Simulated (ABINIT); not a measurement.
**InSe: optical-spectrum calculation (part 2 of 2)**

The same run, continued: InSe (R3m, 4 atoms in the cell); Kohn-Sham DFT of a periodic cell, PBEsol, PseudoDojo NC SR PBEsol v0.4.1 standard, no spin polarisation (ABINIT 10.8.3); cutoff 1061.24 eV, 8×8×8 k-mesh, fixed occupations. The structure derives from an entry of the Crystallography Open Database.

Geometry of the input (Å; fractional positions):
```
2.0000  1.1547  8.4400
-2.0000  1.1547  8.4400
0.0000  -2.3094  8.4400
In 0.8886  0.8886  0.8886
In 0.0000  0.0000  0.0000
Se 0.1719  0.1719  0.1719
Se 0.3835  0.3835  0.3835
```

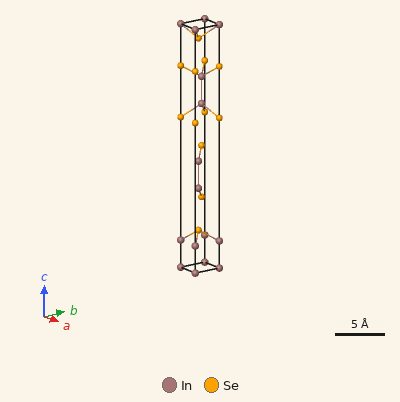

**Figure 1.** The structure (ball-and-stick view of the cell 3 times as large as that of the calculation, set on its symmetry axes, seen slightly off an axis). An atom can appear more than once, as a periodic image.

**Output, continued**
```
--- !ResultsGS
iteration_state: {dtset: 1, }
comment   : Summary of ground state results
lattice_vectors:
- [  3.7794522,   2.1820678,  15.9492885, ]
- [ -3.7794522,   2.1820678,  15.9492885, ]
- [  0.0000000,  -4.3641355,  15.9492885, ]
lattice_lengths: [  16.53558,   16.53558,   16.53558, ]
lattice_angles: [ 26.425,  26.425,  26.425, ] # degrees, (23, 13, 12)
lattice_volume:   7.8920470E+02
convergence: {deltae: -1.137E-11, res2:  5.346E-13, residm:  2.330E-12, diffor: null, }
etotal    :  -3.74883589E+02
entropy   :   0.00000000E+00
fermie    :   1.38305843E-01
cartesian_stress_tensor: # hartree/bohr^3
- [ -1.32532899E-05,   0.00000000E+00,   0.00000000E+00, ]
- [  0.00000000E+00,  -1.32532900E-05,   2.11335926E-14, ]
- [  0.00000000E+00,   2.11335926E-14,   2.25278199E-05, ]
pressure_GPa:   3.9020E-02
xred      :
- [  8.8860E-01,   8.8860E-01,   8.8860E-01, In]
- [  0.0000E+00,   0.0000E+00,   0.0000E+00, In]
- [  1.7190E-01,   1.7190E-01,   1.7190E-01, Se]
- [  3.8350E-01,   3.8350E-01,   3.8350E-01, Se]
cartesian_forces: # hartree/bohr
- [  3.60209243E-19,  -1.69065542E-18,   5.94726109E-03, ]
- [ -3.68554108E-19,  -9.17404515E-20,  -5.59963633E-03, ]
- [  5.95123389E-19,   1.27671672E-18,  -2.00004379E-03, ]
- [ -5.86778524E-19,   5.05679151E-19,   1.65241904E-03, ]
force_length_stats: {min:   1.65241904E-03, max:   5.94726109E-03, mean:   3.79984006E-03, }
...

 Integrated electronic density in atomic spheres:
 ------------------------------------------------
 Atom  Sphere_radius  Integrated_density
    1        2.00000          9.89069253
    2        2.00000          9.89350654
    3        2.00000         13.22704992
    4        2.00000         13.22996551
================================================================================

 ----iterations are completed or convergence reached----

 Mean square residual over all n,k,spin=   12.365E-16; max=  23.295E-13
 reduced coordinates (array xred) for    4 atoms
       0.888600000000      0.888600000000      0.888600000000
       0.000000000000      0.000000000000      0.000000000000
       0.171900000000      0.171900000000      0.171900000000
       0.383500000000      0.383500000000      0.383500000000
 rms dE/dt=  6.8348E-02; max dE/dt=  8.9307E-02; dE/dt below (all hartree)
    1      -0.094858203134     -0.094858203134     -0.094858203134
    2       0.089306595013      0.089306595013      0.089306595013
    3       0.031895655193      0.031895655193      0.031895655193
    4      -0.026358528204     -0.026358528204     -0.026358528204

 cartesian coordinates (angstrom) at end:
    1     -0.00000000000000    -0.00000000004702    22.49935198467764
    2      0.00000000000000     0.00000000000000     0.00000000000000
    3     -0.00000000000000    -0.00000000000910     4.35250799703588
    4     -0.00000000000000    -0.00000000002029     9.71021999338721

 cartesian forces (hartree/bohr) at end:
    1      0.00000000000000    -0.00000000000000     0.00594726108942
    2     -0.00000000000000    -0.00000000000000    -0.00559963633125
    3      0.00000000000000     0.00000000000000    -0.00200004379458
    4     -0.00000000000000     0.00000000000000     0.00165241903641
 frms,max,avg= 2.4741414E-03 5.9472611E-03   0.000E+00  0.000E+00  2.270E-07 h/b

 cartesian forces (eV/Angstrom) at end:
    1      0.00000000000000    -0.00000000000000     0.30582046124676
    2     -0.00000000000000    -0.00000000000000    -0.28794487746349
    3      0.00000000000000     0.00000000000000    -0.10284638703039
    4     -0.00000000000000     0.00000000000000     0.08497080324712
 frms,max,avg= 1.2722546E-01 3.0582046E-01   0.000E+00  0.000E+00  1.167E-05 e/A
 length scales=  1.000000000000  1.000000000000  1.000000000000 bohr
              =  0.529177210544  0.529177210544  0.529177210544 angstroms
 Fermi (or HOMO) energy (hartree) =   0.13831   Average Vxc (hartree)=  -0.35132
 Eigenvalues (hartree) for nkpt=  65  k points:
 kpt#   1, nband= 29, wtk=  0.00195, kpt=  0.0000  0.0000  0.0000 (reduced coord)
  -1.61039   -1.61039   -1.61009   -1.61009   -1.60867   -1.60867   -1.60844   -1.60844
  -1.60806   -1.60786   -0.40464   -0.39794   -0.39794   -0.39488   -0.39488   -0.39421
  -0.39421   -0.38885   -0.38853   -0.38853   -0.36113   -0.34636   -0.09429    0.01075
   0.08137    0.09036    0.09036    0.09382    0.09382
 prteigrs : prtvol=0 or 1, do not print more k-points.

--- !EnergyTerms
iteration_state     : {dtset: 1, }
comment             : Components of total free energy in Hartree
kinetic             :  2.40308622001505E+02
hartree             :  1.13944181335208E+02
xc                  : -8.76018424482294E+01
Ewald energy        : -1.97130854256124E+02
psp_core            :  7.98979251123663E+00
local_psp           : -3.17878158716396E+02
non_local_psp       : -1.34515329772448E+02
total_energy        : -3.74883589345247E+02
total_energy_eV     : -1.02011021469532E+04
band_energy         : -4.11214871940967E+01
...

 Cartesian components of stress tensor (hartree/bohr^3)
  sigma(1 1)= -1.32532899E-05  sigma(3 2)=  2.11335926E-14
  sigma(2 2)= -1.32532900E-05  sigma(3 1)=  0.00000000E+00
  sigma(3 3)=  2.25278199E-05  sigma(2 1)=  0.00000000E+00

-Cartesian components of stress tensor (GPa)         [Pressure=  3.9020E-02 GPa]
- sigma(1 1)= -3.89925252E-01  sigma(3 2)=  6.21771761E-10
- sigma(2 2)= -3.89925255E-01  sigma(3 1)=  0.00000000E+00
- sigma(3 3)=  6.62791344E-01  sigma(2 1)=  0.00000000E+00

================================================================================
== DATASET  2 ==================================================================

--- !DatasetInfo
iteration_state: {dtset: 2, }
dimensions: {natom: 4, nkpt: 65, mband: 45, nsppol: 1, nspinor: 1, nspden: 1, mpw: 9231, }
cutoff_energies: {ecut:  39.0, pawecutdg:  -1.0, }
electrons: {nelect:   5.80000000E+01, charge:   0.00000000E+00, occopt:   1.00000000E+00, tsmear:   1.00000000E-02, }
meta: {optdriver: 0, ionmov: 0, optcell: 0, iscf: -2, paral_kgb: 0, }
...

 mkfilename : getden/=0, take file _DEN from output of DATASET   1.

 Real(R)+Recip(G) space primitive vectors, cartesian coordinates (Bohr,Bohr^-1):
 R(1)=  3.7794522  2.1820678 15.9492885  G(1)=  0.1322943  0.0763802  0.0208996
 R(2)= -3.7794522  2.1820678 15.9492885  G(2)= -0.1322943  0.0763802  0.0208996
 R(3)=  0.0000000 -4.3641355 15.9492885  G(3)=  0.0000000 -0.1527603  0.0208996
 Unit cell volume ucvol=  7.8920470E+02 bohr^3
 Angles (23,13,12)=  2.64251818E+01  2.64251818E+01  2.64251818E+01 degrees

 getcut: wavevector=  0.0000  0.0000  0.0000  ngfft=  96  96  96
         ecut(hartree)=     39.000   => boxcut(ratio)=   2.06516
--------------------------------------------------------------------------------

================================================================================
 Non-SCF case, kpt    1 (  0.00000  0.00000  0.00000), residuals and eigenvalues=
  6.25E-13  4.15E-13  5.52E-13  9.68E-13  6.87E-13  5.89E-13  8.37E-13  4.48E-13
  7.16E-13  7.33E-13  7.33E-13  6.98E-13  4.96E-13  2.93E-13  6.66E-13  6.93E-13
  5.42E-13  3.95E-13  3.66E-13  7.36E-13  8.66E-13  7.60E-13  5.65E-13  9.64E-13
  6.92E-13  5.42E-13  6.42E-13  8.17E-13  5.18E-13  8.02E-13  7.94E-13  6.80E-13
  4.33E-13  8.21E-13  6.39E-13  5.69E-13  8.44E-13  6.60E-13  3.91E-13  6.47E-13
  9.56E-13  6.92E-13  2.46E-10  1.43E-08  1.60E-09
 -1.6104E+00 -1.6104E+00 -1.6101E+00 -1.6101E+00 -1.6087E+00 -1.6087E+00
 -1.6084E+00 -1.6084E+00 -1.6081E+00 -1.6079E+00 -4.0464E-01 -3.9794E-01
 -3.9794E-01 -3.9488E-01 -3.9488E-01 -3.9421E-01 -3.9421E-01 -3.8885E-01
 -3.8853E-01 -3.8853E-01 -3.6113E-01 -3.4636E-01 -9.4288E-02  1.0747E-02
  8.1368E-02  9.0363E-02  9.0363E-02  9.3821E-02  9.3821E-02  1.9827E-01
  2.1145E-01  2.9862E-01  2.9862E-01  3.2624E-01  3.3816E-01  3.3816E-01
  4.1130E-01  4.5243E-01  4.7275E-01  4.7275E-01  4.7715E-01  4.9874E-01
  4.9874E-01  5.2756E-01  5.5024E-01
 prteigrs : prtvol=0 or 1, do not print more k-points.

--- !ResultsGS
iteration_state: {dtset: 2, }
comment   : Summary of ground state results
lattice_vectors:
- [  3.7794522,   2.1820678,  15.9492885, ]
- [ -3.7794522,   2.1820678,  15.9492885, ]
- [  0.0000000,  -4.3641355,  15.9492885, ]
lattice_lengths: [  16.53558,   16.53558,   16.53558, ]
lattice_angles: [ 26.425,  26.425,  26.425, ] # degrees, (23, 13, 12)
lattice_volume:   7.8920470E+02
convergence: {deltae:  0.000E+00, res2:  0.000E+00, residm:  9.995E-13, diffor:  0.000E+00, }
etotal    :  -3.74883589E+02
entropy   :   0.00000000E+00
fermie    :   1.38305843E-01
cartesian_stress_tensor: null
pressure_GPa: null
xred      :
- [  8.8860E-01,   8.8860E-01,   8.8860E-01, In]
- [  0.0000E+00,   0.0000E+00,   0.0000E+00, In]
- [  1.7190E-01,   1.7190E-01,   1.7190E-01, Se]
- [  3.8350E-01,   3.8350E-01,   3.8350E-01, Se]
cartesian_forces: null
force_length_stats: {min: null, max: null, mean: null, }
...

 Integrated electronic density in atomic spheres:
 ------------------------------------------------
 Atom  Sphere_radius  Integrated_density
    1        2.00000          9.89069253
    2        2.00000          9.89350654
    3        2.00000         13.22704992
    4        2.00000         13.22996551
================================================================================

 ----iterations are completed or convergence reached----

 Mean square residual over all n,k,spin=   62.927E-14; max=  99.947E-14
 reduced coordinates (array xred) for    4 atoms
       0.888600000000      0.888600000000      0.888600000000
       0.000000000000      0.000000000000      0.000000000000
       0.171900000000      0.171900000000      0.171900000000
       0.383500000000      0.383500000000      0.383500000000

 cartesian coordinates (angstrom) at end:
    1     -0.00000000000000    -0.00000000004702    22.49935198467764
    2      0.00000000000000     0.00000000000000     0.00000000000000
    3     -0.00000000000000    -0.00000000000910     4.35250799703588
    4     -0.00000000000000    -0.00000000002029     9.71021999338721
 length scales=  1.000000000000  1.000000000000  1.000000000000 bohr
              =  0.529177210544  0.529177210544  0.529177210544 angstroms
 Eigenvalues (hartree) for nkpt=  65  k points:
 kpt#   1, nband= 45, wtk=  0.00195, kpt=  0.0000  0.0000  0.0000 (reduced coord)
  -1.61039   -1.61039   -1.61009   -1.61009   -1.60867   -1.60867   -1.60844   -1.60844
  -1.60806   -1.60786   -0.40464   -0.39794   -0.39794   -0.39488   -0.39488   -0.39421
  -0.39421   -0.38885   -0.38853   -0.38853   -0.36113   -0.34636   -0.09429    0.01075
   0.08137    0.09036    0.09036    0.09382    0.09382    0.19827    0.21145    0.29862
   0.29862    0.32624    0.33816    0.33816    0.41130    0.45243    0.47275    0.47275
   0.47715    0.49874    0.49874    0.52756    0.55024
 prteigrs : prtvol=0 or 1, do not print more k-points.

================================================================================
== DATASET  3 ==================================================================

--- !DatasetInfo
iteration_state: {dtset: 3, }
dimensions: {natom: 4, nkpt: 65, mband: 41, nsppol: 1, nspinor: 1, nspden: 1, mpw: 9231, }
cutoff_energies: {ecut:  39.0, pawecutdg:  -1.0, }
electrons: {nelect:   5.80000000E+01, charge:   0.00000000E+00, occopt:   1.00000000E+00, tsmear:   1.00000000E-02, }
meta: {optdriver: 8, wfk_task: 7, }
...

 mkfilename : getwfk/=0, take file _WFK from output of DATASET   2.

--------------------------------------------------------------------------------

 Computation of velocity matrix elements (DDK)

 Parameters extracted from the Abinit header:
    ecut:     39.0
    nkpt:    512
    mband:   45
    nsppol:  1
    nspinor: 1
    useylm:  0
    inclvkb: 2
    bmin: 1, bmax: 45
    Computing diagonal and off-diagonal matrix elements
    Between band index bmin: 1, bmax: 45

== END DATASET(S) ==============================================================
================================================================================

 -outvars: echo values of variables after computation  --------
            acell      1.0000000000E+00  1.0000000000E+00  1.0000000000E+00 Bohr
           etotal1    -3.7488358935E+02
           etotal3     0.0000000000E+00
            fcart1     3.6020924261E-19 -1.6906554184E-18  5.9472610894E-03
                      -3.6855410794E-19 -9.1740451514E-20 -5.5996363312E-03
                       5.9512338904E-19  1.2767167190E-18 -2.0000437946E-03
                      -5.8677852371E-19  5.0567915089E-19  1.6524190364E-03
            fcart3     0.0000000000E+00  0.0000000000E+00  0.0000000000E+00
                       0.0000000000E+00  0.0000000000E+00  0.0000000000E+00
                       0.0000000000E+00  0.0000000000E+00  0.0000000000E+00
                       0.0000000000E+00  0.0000000000E+00  0.0000000000E+00
            rprim      3.7794522493E+00  2.1820677735E+00  1.5949288492E+01
                      -3.7794522493E+00  2.1820677735E+00  1.5949288492E+01
                       0.0000000000E+00 -4.3641355471E+00  1.5949288492E+01
           strten1    -1.3253289931E-05 -1.3253290030E-05  2.2527819879E-05
                       2.1133592617E-14  0.0000000000E+00  0.0000000000E+00
           strten3     0.0000000000E+00  0.0000000000E+00  0.0000000000E+00
                       0.0000000000E+00  0.0000000000E+00  0.0000000000E+00
           xangst     -3.0961892220E-16 -4.7022575406E-11  2.2499351985E+01
                       0.0000000000E+00  0.0000000000E+00  0.0000000000E+00
                      -1.0465246063E-17 -9.0965316552E-12  4.3525079970E+00
                      -1.7582319794E-17 -2.0293982415E-11  9.7102199934E+00
             xred      8.8860000000E-01  8.8860000000E-01  8.8860000000E-01
                       0.0000000000E+00  0.0000000000E+00  0.0000000000E+00
                       1.7190000000E-01  1.7190000000E-01  1.7190000000E-01
                       3.8350000000E-01  3.8350000000E-01  3.8350000000E-01
 Calculation completed.
```

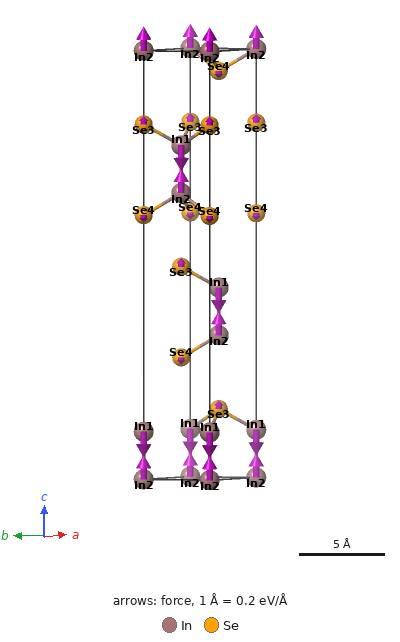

**Figure 2.** Forces on the atoms as pink arrows (ball-and-stick view of the cell 3 times as large as that of the calculation, set on its symmetry axes, seen at an oblique angle; atoms are numbered from 1 in the order of the input). The largest act on In1 (0.31 eV/Å); In2 (0.29 eV/Å); Se3 (0.10 eV/Å). The geometry is not a stationary point of this energy.

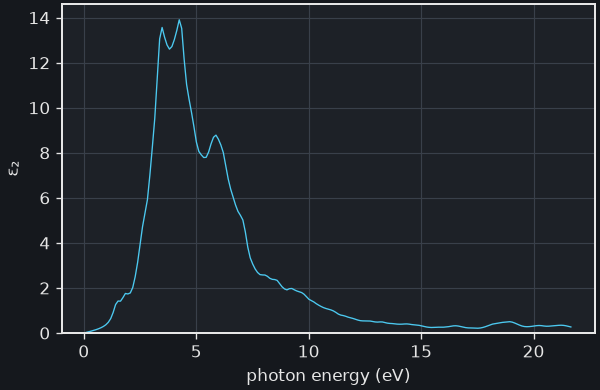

**Figure 3.** Imaginary part of the dielectric function (first component that the program prints). The highest peak, 13.9, lies at 4.25 eV.

**Results in brief**

- outcome: converged
- space group (tolerance 0.01 Å): R3m (160)
- electrons treated: 58
- free energy: −10201.1021 eV
- Fermi energy: 3.763 eV
- pressure: 0.04 GPa
- largest force (length of the vector): 0.306 eV/Å

**Notes**

Further notes kept with the run: Slow version without MPI-IO support. Processors send data to master.

Hardware: 4 MPI ranks of Arm Neoverse V1. The host was shared with other jobs.
